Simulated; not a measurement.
Geometry relaxation of Li15H17 (charge +1) (part 1 of 2)

- system: Li15H17 (defect cell, 32 atoms in the cell, total charge +1)
- method: DFT PBE, scalar-relativistic, plane waves, PAW, spin-polarised

The structure derives from a Materials Project entry. It belongs to a series of runs on one base structure; here: H on a Li site (a), charge +1, atoms relaxed at the host's cell.

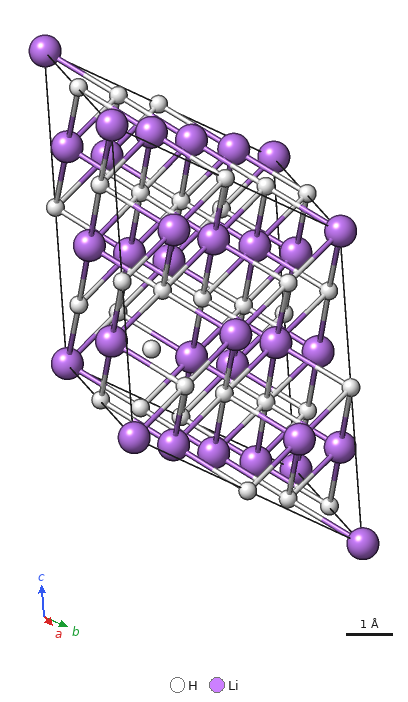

Figure 1. The input geometry (ball-and-stick view of the cell of the calculation, seen slightly off an axis).

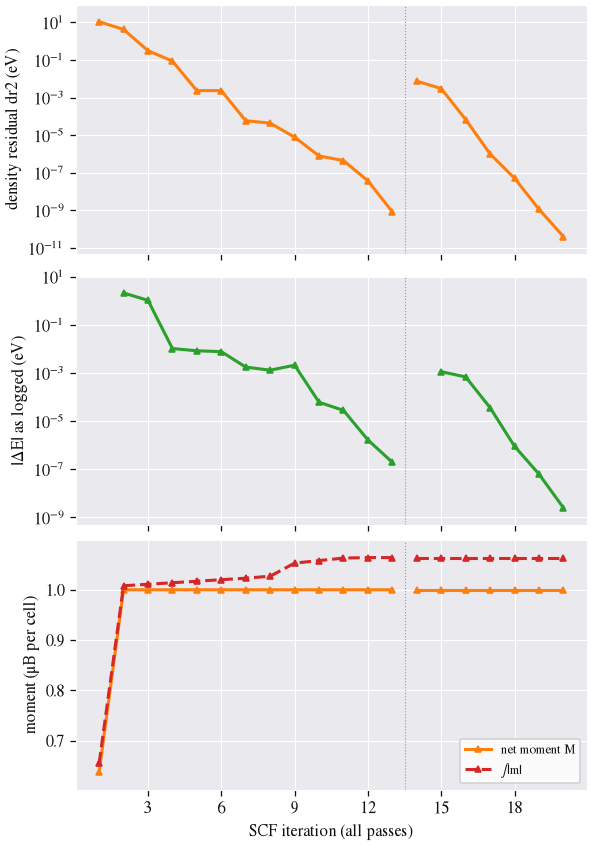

Figure 2. Convergence of the self-consistent field: density residual dr2, size of the energy change and magnetic moment against the SCF iteration. The dotted lines part the SCF passes of the relaxation: geometry steps, rejected trials and re-solves on a re-selected basis. The passes take 13 and 7 iterations. The net moment goes from 0.6 to 1.0 μB per cell.

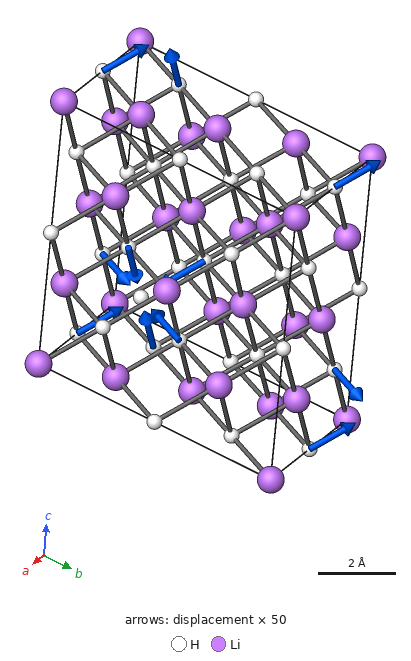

Figure 3. The starting structure with the displacements as blue arrows, magnified 50 times (ball-and-stick view of the cell of the calculation, seen slightly off an axis). The largest moves, 0.029 Å, are those of H17, H19, H22, H23, H28 and H29. Largest moves by element: H 0.029 Å, Li 0.004 Å. The cell doesn't change. Among the contacts that change: Li12–H17 2.034 → 2.063 Å. Over 1 geometry step the energy falls by 0.1 meV per atom. The largest force component goes from 0.046 to 0.0019 eV/Å. (Atoms are counted from 1 in the order of the input.)

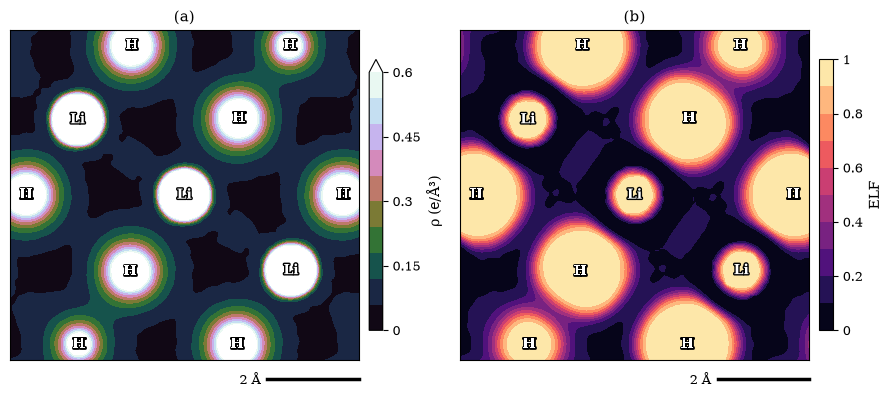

Figure 4. (a) valence pseudo-density; (b) electron localisation function on the (010) plane of the calculation cell. The section cuts through H and Li sites. Li–H (2.00 Å): the density is about 0.12 e/Å³ at the midpoint; the ELF climbs to about 1 towards the hydrogen. Away from the nuclei the density in this plane falls to 0.04 e/Å³ at its lowest. The strong features right at Li lie inside the PAW spheres (semicore, d or f shells) and say nothing about bonding. The plotted fields are those of the smooth pseudo-waves, so they aren't physical inside the PAW spheres.

The input and output of the run follow.

### Input
```yaml
crystal:
  lattice:
    - [4.0071000521, -4.0071000521, -4.0071000521]
    - [-4.0071000521, 4.0071000521, -4.0071000521]
    - [4.0071000521, 4.0071000521, 4.0071000521]
  atoms:
    - { symbol: H, position: [0.5, 0.25, 0.25], spin: 0.143 }
    - { symbol: Li, position: [0.5, 0.0024023336, 0.4975976664] }
    - { symbol: Li, position: [0.2524023336, 0.4975976664, 0.25] }
    - { symbol: Li, position: [0.5, 0.75, 0.75] }
    - { symbol: Li, position: [0.2524023336, 0.25, 0.4975976664] }
    - { symbol: Li, position: [0.5, 0.4975976664, 0.0024023336] }
    - { symbol: Li, position: [0.2524023336, 0.0024023336, 0.7548046672] }
    - { symbol: Li, position: [0.0, 0.75, 0.25] }
    - { symbol: Li, position: [-0.0048046672, 0.4975976664, 0.4975976664] }
    - { symbol: Li, position: [0.2524023336, 0.7548046672, 0.0024023336] }
    - { symbol: Li, position: [0.7475976664, 1.0024023336, 0.25] }
    - { symbol: Li, position: [0.0, 0.25, 0.75] }
    - { symbol: Li, position: [0.0048046672, 0.0024023336, 0.0024023336] }
    - { symbol: Li, position: [0.7475976664, 0.7451953328, 0.4975976664] }
    - { symbol: Li, position: [0.7475976664, 0.4975976664, 0.7451953328] }
    - { symbol: Li, position: [0.7475976664, 0.25, 0.0024023336] }
    - { symbol: H, position: [0.7462046499, 0.25, 0.4962046499], spin: 0.143 }
    - { symbol: H, position: [0.75, 0.0, 0.75] }
    - { symbol: H, position: [0.5, 0.4962046499, 0.4962046499], spin: 0.143 }
    - { symbol: H, position: [0.75, 0.75, 0.0] }
    - { symbol: H, position: [0.5, 0.25, 0.75] }
    - { symbol: H, position: [0.7462046499, 0.4962046499, 0.25], spin: 0.143 }
    - { symbol: H, position: [0.5, 0.0037953501, 0.0037953501], spin: 0.143 }
    - { symbol: H, position: [0.25, 0.75, 0.5] }
    - { symbol: H, position: [0.25, 0.5, 0.75] }
    - { symbol: H, position: [0.5, 0.75, 0.25] }
    - { symbol: H, position: [0.0, 0.0, 0.5] }
    - { symbol: H, position: [0.2537953501, 0.25, 0.0037953501], spin: 0.143 }
    - { symbol: H, position: [0.2537953501, 0.0037953501, 0.25], spin: 0.143 }
    - { symbol: H, position: [0.0, 0.75, 0.75] }
    - { symbol: H, position: [0.0, 0.5, 0.0] }
    - { symbol: H, position: [0.0, 0.25, 0.25] }
  host:
    lattice:
      - [0.0, 2.003550026, 2.003550026]
      - [2.003550026, 0.0, 2.003550026]
      - [2.003550026, 2.003550026, 0.0]
    atoms:
      - { symbol: Li, position: [0.0, 0.0, 0.0] }
      - { symbol: H, position: [0.5, 0.5, 0.5] }
total_charge: 1
basis:
  ecutwfc: 420
  xc_grid: 2
kpoints:
  mp_grid: { grid: [2, 2, 2], shift: [0.5, 0.5, 0.5] }
hamiltonian:
  xc: pbe
scf:
  occupations: { method: gaussian, width: 0.01 }
output:
  forces: true
  stress: false
  eigenvalues: true
  populations: true
  charged_corrections:
    defect_position: [0.5, 0.25, 0.25]
    epsilon: [[14.9362, 0.0, 0.0], [0.0, 14.9362, 0.0], [0.0, 0.0, 14.9362]]
  write_density: true
  write_potential: true
  elf: true
  volumetric_format: npy
magnetization:
  spin_polarized: true
relax:
  adjacent_minimum: "off"
  f_tol: 0.025
  max_steps: 45
```

Launched with:
```bash
dft run input.yaml --threads 4 --pin off --max-ram 6144MiB --backend cpu --events-out ev --progress --plain --runs-dir out
```

### What the program printed
```
Engine: dft, x86_64-unknown-linux-gnu
Pseudopotentials: kind: paw
Pseudopotential: H, paw, valence charge 1, recommended cutoff 420 eV (normal), H.paw
Pseudopotential: Li, paw, valence charge 3, recommended cutoff 420 eV (normal), Li.paw
Functional definition: PBE
  parameter kappa = 0.804
  parameter beta = 0.06672455060314922
  exchange = pbe_x(kappa = kappa, mu = beta*pi^2/3)
  correlation = pbe_c(beta = beta)
Crystal: 32 atoms, lattice volume = 257.366 Å³
Basis set: ecut = 420 eV, 5017 PW (Γ), exchange–correlation on 96×96×96 points (8 copies of the dense FFT grid, shifted against one another)
Bands: 64, of which v1, the nominal top of the filled ones, is band 31 counted from 1 (30 counted from 0)
Symmetry: 48 space group operations
Space group: Im-3m (ITA 229), of the structure as read, at distance tolerance 6.4e-5 Å
Magnetic group: BNS 229.140 (UNI 1642), of the structure as read, at distance tolerance 6.4e-5 Å
k-points: 2 of 8
Non-local potential: H, projectors of the file, l = 0: 2, l = 1: 1
Non-local potential: Li, projectors of the file, l = 0: 3, l = 1: 2, l = 2: 1
PAW form: soft (Blöchl's): semilocal exchange-correlation on the pseudo side does not see the compensation charge
PAW one-centre angular grid: H, 110 points (default); XC on 64 Gauss nodes
PAW one-centre angular grid: Li, 110 points (default); XC on 64 Gauss nodes
Starting moments: Σ|m| = 1.001 μB on 7 of 32 sites
Initial wavefunctions: pseudopotential atomic-orbital guess
Functional: x = pbe(κ = 0.804, μ = 0.2195149727645171), c = pbe(β = 0.06672455060314922)
SCF iter   1: F=—  HF=-3352.670587 eV  |F-HF|=—  |Δ(HF+E_count)|=         —  Δρ=3.08e-2 (↑3.08e-2 ↓2.83e-2)  dr2=1.08e1  dr2_m=1.88e-2  M=0.637 μB ∫|m|=0.655 μB  β_m=0.30  ethr=3.10e-3  ⟨swp⟩=6.5  Hψ=1266  notcnv=0  defer=40
preconditioner: auto → Resta (q_TF=auto, 2.146 Å⁻¹)  ε∞=2.4  [insulator: Δε(μ)=0.308 eV  Ē_g=10.796 eV  σ=0.010 eV  W_gap=0.76  n_scr=42 (ndim 8)  ℏωp=12.9 eV  f_vac=0.000  D(μ)=50.52/eV (n_scr^D=934)  ε∞_Penn≈2.4]
spin=Collinear: Resta preconditioning applied to the charge; magnetization (m = ρ↑ − ρ↓) channel mixes plain (no charge-response kernel on spin).
SCF iter   2: F=—  HF=-3350.559075 eV  |F-HF|=—  |Δ(HF+E_count)|=    2.11e0  Δρ=2.10e-2 (↑2.10e-2 ↓1.70e-2)  dr2=4.21e0  dr2_m=1.62e-2  M=1.000 μB ∫|m|=1.008 μB  β_m=0.30  ethr=3.10e-3  ⟨swp⟩=2.0  Hψ=309  notcnv=0  defer=102
SCF iter   3: F=—  HF=-3349.518835 eV  |F-HF|=—  |Δ(HF+E_count)|=    1.04e0  Δρ=5.69e-3 (↑5.07e-3 ↓5.69e-3)  dr2=3.11e-1  dr2_m=1.62e-2  M=1.000 μB ∫|m|=1.011 μB  β_m=0.30  ethr=3.10e-3  ⟨swp⟩=2.2  Hψ=235  notcnv=0  defer=102
SCF iter   4: F=—  HF=-3349.508453 eV  |F-HF|=—  |Δ(HF+E_count)|=   1.04e-2  Δρ=3.96e-3 (↑3.96e-3 ↓2.57e-3)  dr2=8.69e-2  dr2_m=7.69e-3  M=1.000 μB ∫|m|=1.014 μB  β_m=0.30  ethr=5.09e-4  ⟨swp⟩=2.0  Hψ=319  notcnv=0  defer=107
SCF iter   5: F=—  HF=-3349.516807 eV  |F-HF|=—  |Δ(HF+E_count)|=   8.35e-3  Δρ=1.82e-3 (↑1.44e-3 ↓1.82e-3)  dr2=2.34e-3  dr2_m=4.88e-3  M=1.000 μB ∫|m|=1.017 μB  β_m=0.30  ethr=1.43e-4  ⟨swp⟩=2.0  Hψ=227  notcnv=0  defer=108
SCF iter   6: F=—  HF=-3349.524545 eV  |F-HF|=—  |Δ(HF+E_count)|=   7.74e-3  Δρ=1.29e-3 (↑1.29e-3 ↓1.03e-3)  dr2=2.35e-3  dr2_m=2.88e-3  M=1.000 μB ∫|m|=1.020 μB  β_m=0.30  ethr=3.84e-6  ⟨swp⟩=2.2  Hψ=261  notcnv=0  defer=108
SCF iter   7: F=—  HF=-3349.526304 eV  |F-HF|=—  |Δ(HF+E_count)|=   1.76e-3  Δρ=8.91e-4 (↑8.91e-4 ↓8.81e-4)  dr2=5.86e-5  dr2_m=1.84e-3  M=1.000 μB ∫|m|=1.023 μB  β_m=0.30  ethr=3.84e-6  ⟨swp⟩=2.0  Hψ=241  notcnv=0  defer=108
Mixer restart at iter 7: flushing history
spin-set hold released at iteration 7 (site moments contracting): the magnetisation degrees of freedom join the quasi-Newton model from the next iteration; the mixer history was flushed
SCF iter   8: F=—  HF=-3349.527610 eV  |F-HF|=—  |Δ(HF+E_count)|=   1.31e-3  Δρ=7.05e-4 (↑6.85e-4 ↓7.05e-4)  dr2=4.36e-5  dr2_m=1.13e-3  M=1.000 μB ∫|m|=1.027 μB  β_m=0.61  ethr=9.61e-8  ⟨swp⟩=2.0  Hψ=211  notcnv=0  defer=108
SCF iter   9: F=—  HF=-3349.529721 eV  |F-HF|=—  |Δ(HF+E_count)|=   2.11e-3  Δρ=1.21e-4 (↑1.21e-4 ↓9.02e-5)  dr2=7.82e-6  dr2_m=2.52e-5  M=1.000 μB ∫|m|=1.053 μB  β_m=0.68  ethr=2.56e-8  ⟨swp⟩=13.2  Hψ=1990  notcnv=0
SCF iter  10: F=—  HF=-3349.529782 eV  |F-HF|=—  |Δ(HF+E_count)|=   6.10e-5  Δρ=6.45e-5 (↑5.49e-5 ↓6.45e-5)  dr2=7.84e-7  dr2_m=8.18e-6  M=1.000 μB ∫|m|=1.058 μB  β_m=0.84  ethr=1.28e-8  ⟨swp⟩=9.0  Hψ=1295  notcnv=0
SCF iter  11: F=—  HF=-3349.529810 eV  |F-HF|=—  |Δ(HF+E_count)|=   2.80e-5  Δρ=2.09e-5 (↑2.09e-5 ↓9.78e-6)  dr2=4.45e-7  dr2_m=5.02e-7  M=1.000 μB ∫|m|=1.063 μB  β_m=0.87  ethr=1.29e-9  ⟨swp⟩=9.0  Hψ=1287  notcnv=0
SCF iter  12: F=—  HF=-3349.529811 eV  |F-HF|=—  |Δ(HF+E_count)|=   1.66e-6  Δρ=5.23e-6 (↑5.07e-6 ↓5.23e-6)  dr2=3.70e-8  dr2_m=5.66e-8  M=1.000 μB ∫|m|=1.064 μB  β_m=0.93  ethr=7.29e-10  ⟨swp⟩=8.0  Hψ=1091  notcnv=0
SCF iter  13: F=-3349.529812 eV  HF=-3349.529812 eV  |F-HF|=6.96e-10  |Δ(HF+E_count)|=   1.95e-7  Δρ=4.76e-7 (↑4.76e-7 ↓4.49e-7)  dr2=8.30e-10  dr2_m=3.22e-10  M=1.000 μB ∫|m|=1.064 μB  ethr=6.07e-11  ⟨swp⟩=6.0  Hψ=837  notcnv=0
SCF 1 converged in 13 iterations: F = -3349.529812 eV  dr2 = 8.30e-10
  greatest PAW one-centre occupation: 1.000 electrons in one spin orbital (limit 2), on the Li atom at site 11 (counted from 0), in its partial waves of l = 0
relax step   1: F+E_penalty+E_count = -3349.52981151 eV  Δ(F+E_penalty+E_count) = +0.000e0 eV  max|allowed force component| = 4.588e-2 eV/Å  Δτ_max = 0.0000 Å  (13 SCF iters, dr2 threshold 1.56e-5 eV, accepted)
Initial density: handed on by an earlier stage of this run
Starting moments: Σ|m| = 1.001 μB on 7 of 32 sites; this step starts from the density that it was given
Initial wavefunctions: those handed on with the density
iter 1 solved again at ethr=1.24e-5 eV; its pass at ethr=3.10e-3 eV (dr2=7.54e-3 eV) is discarded
SCF iter   1: F=—  HF=-3349.535735 eV  |F-HF|=—  |Δ(HF+E_count)|=         —  Δρ=7.94e-4 (↑6.73e-4 ↓7.94e-4)  dr2=7.47e-3  dr2_m=1.33e-5  M=1.000 μB ∫|m|=1.063 μB  β_m=0.30  ethr=1.24e-5  ⟨swp⟩=1.5  Hψ=654  notcnv=0  defer=102
preconditioner: auto → Resta (q_TF=auto, 2.146 Å⁻¹)  ε∞=2.5  [insulator: Δε(μ)=0.147 eV  Ē_g=10.537 eV  σ=0.010 eV  W_gap=0.67  n_scr=42 (ndim 8)  ℏωp=12.9 eV  f_vac=0.000  D(μ)=38.57/eV (n_scr^D=626)  ε∞_Penn≈2.5]
spin=Collinear: Resta preconditioning applied to the charge; magnetization (m = ρ↑ − ρ↓) channel mixes plain (no charge-response kernel on spin).
SCF iter   2: F=—  HF=-3349.534592 eV  |F-HF|=—  |Δ(HF+E_count)|=   1.14e-3  Δρ=5.61e-4 (↑4.60e-4 ↓5.61e-4)  dr2=3.01e-3  dr2_m=1.24e-5  M=1.000 μB ∫|m|=1.063 μB  β_m=0.57  ethr=1.22e-5  ⟨swp⟩=2.0  Hψ=158  notcnv=0  defer=102
SCF iter   3: F=—  HF=-3349.533908 eV  |F-HF|=—  |Δ(HF+E_count)|=   6.85e-4  Δρ=1.08e-4 (↑6.76e-5 ↓1.08e-4)  dr2=6.75e-5  dr2_m=2.81e-6  M=1.000 μB ∫|m|=1.063 μB  β_m=0.67  ethr=4.93e-6  ⟨swp⟩=2.5  Hψ=238  notcnv=0  defer=102
SCF iter   4: F=—  HF=-3349.533871 eV  |F-HF|=—  |Δ(HF+E_count)|=   3.62e-5  Δρ=1.49e-5 (↑1.49e-5 ↓1.29e-5)  dr2=1.00e-6  dr2_m=1.73e-7  M=1.000 μB ∫|m|=1.063 μB  β_m=0.81  ethr=1.11e-7  ⟨swp⟩=1.8  Hψ=235  notcnv=0  defer=102
iter 5 did not close the SCF: its close was put off for a magnetic moment that had not settled (scf_convergence_deferred on its scf_iter line)
SCF iter   5: F=-3349.533872 eV  HF=-3349.533872 eV  |F-HF|=4.12e-8  |Δ(HF+E_count)|=   9.02e-7  Δρ=3.51e-6 (↑3.15e-6 ↓3.51e-6)  dr2=5.10e-8  dr2_m=1.29e-8  M=1.000 μB ∫|m|=1.063 μB  β_m=0.89  ethr=1.64e-10  ⟨swp⟩=11.2  Hψ=1532  notcnv=0
iter 6 did not close the SCF: its close was put off for a magnetic moment that had not settled (scf_convergence_deferred on its scf_iter line)
SCF iter   6: F=-3349.533872 eV  HF=-3349.533872 eV  |F-HF|=1.56e-9  |Δ(HF+E_count)|=   6.33e-8  Δρ=8.05e-7 (↑8.05e-7 ↓4.85e-7)  dr2=1.15e-9  dr2_m=7.02e-10  M=1.000 μB ∫|m|=1.063 μB  β_m=0.92  ethr=8.37e-11  ⟨swp⟩=3.5  Hψ=741  notcnv=0
SCF iter   7: F=-3349.533872 eV  HF=-3349.533872 eV  |F-HF|=2.65e-10  |Δ(HF+E_count)|=   2.52e-9  Δρ=2.91e-7 (↑2.32e-7 ↓2.91e-7)  dr2=4.03e-11  dr2_m=1.54e-10  M=1.000 μB ∫|m|=1.063 μB  ethr=1.89e-12  ⟨swp⟩=3.0  Hψ=680  notcnv=0
the starting moments were not kept: 1 of 7 ended reversed and 6 kept their direction, counting a site from 0.1 of the cell's largest site moment. The largest reversed, site 0 (counted from 0, in the order of the report's site_moments_mub), started with +0.143 μB and closes at -1.2e-2 μB in its sphere.
SCF 2 converged in 7 iterations: F = -3349.533872 eV  dr2 = 4.03e-11
```

Run time: the PBE relaxation behind this (32 atoms in its input) needed 5.8 s of wall time on 4 threads of Intel Xeon Platinum 8488C (Sapphire Rapids), with a peak memory of 0.65 GiB. The machine was shared with other jobs. The program was a development build.
